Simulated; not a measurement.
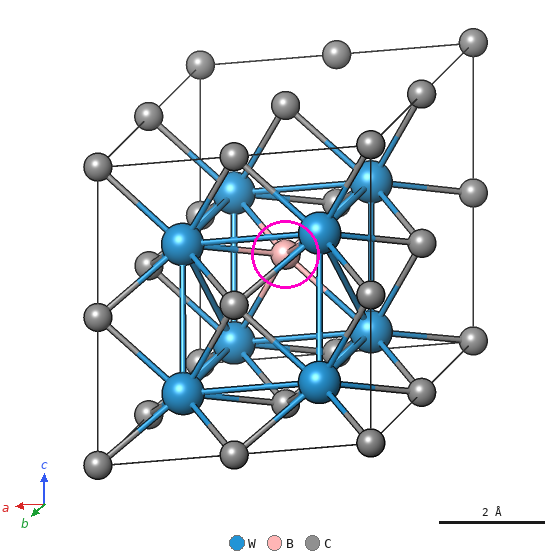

The figure gives a ball-and-stick picture of the atoms, viewed from a general direction. One supercell is outlined, and atoms on its boundary appear in each equivalent place. The host is WC, in a cell of 16 sites, and the cell is neutral. A ring marks the defect's site.

Describe the defect.

Boron on a carbon site (a substitutional impurity). It is bonded to six W in a trigonal prismatic arrangement at about 2.2 Å.

The atoms were relaxed in the host's cell with DFT PBE, scalar-relativistic, plane waves, PAW.

Cost: the PBE relaxation behind this (16 atoms in its input) took 44 s of wall time on 4 threads of Intel Xeon at 2.5 GHz (Skylake/Cascade Lake), with a peak memory of 0.73 GiB. The machine was shared, and the program was a development build.
